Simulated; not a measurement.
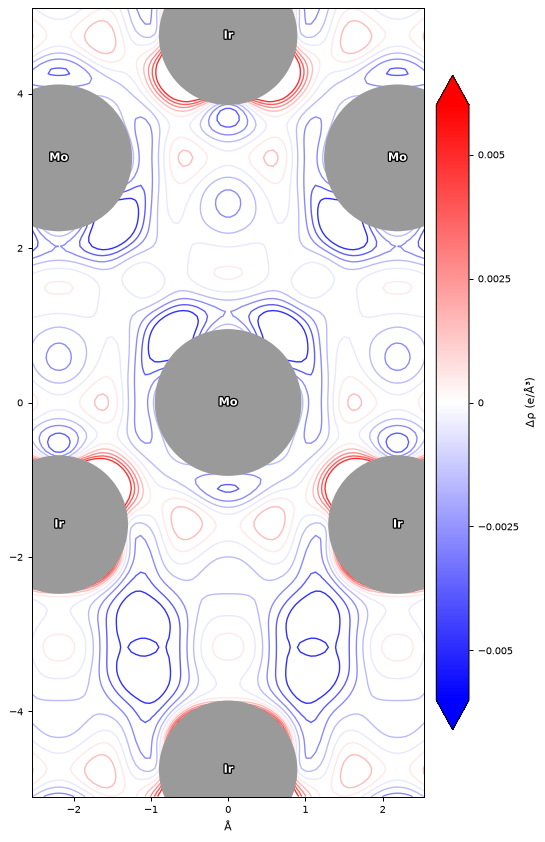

MoIr₃: difference of two self-consistent densities at the same geometry, ρ(r2SCAN) − ρ(PBE), on the (110) plane of the conventional cell. Grey discs cover the cores, where the PAW densities can't be compared. Cores are masked to 1.0 Å (Mo) and 0.9 Å (Ir).

Space group P6_3/mmc. Spin-orbit coupling, left out here, splits and shifts the levels of such heavy elements, by tenths of an eV up to several eV.

Both runs: unnamed code, scalar-relativistic, plane waves and PAW, same cutoff, k-points and PAW files (made with PBE).

How does the change of level move the electrons?

Against PBE, and outside the masked cores, the largest gain lies at the edge of the masked core of Ir, and the largest loss, 0.007 e/Å³, lies 1.2 Å from a molybdenum nucleus.
Bader charges are Mo +1.12 and Ir −0.37 e with PBE and Mo +1.21 and Ir −0.40 e with r2SCAN. Among metals such charges hang on how the charge between the atoms is shared out.
At this volume the pressure is 9 GPa with PBE and 2 GPa with r2SCAN.

Of two timed runs behind this (inputs of 8 atoms), the shorter took 47 s of wall time and the longer 56 s, on 2 threads of Arm Neoverse V2. The hosts were shared, so the times are rough. The program was a development build.
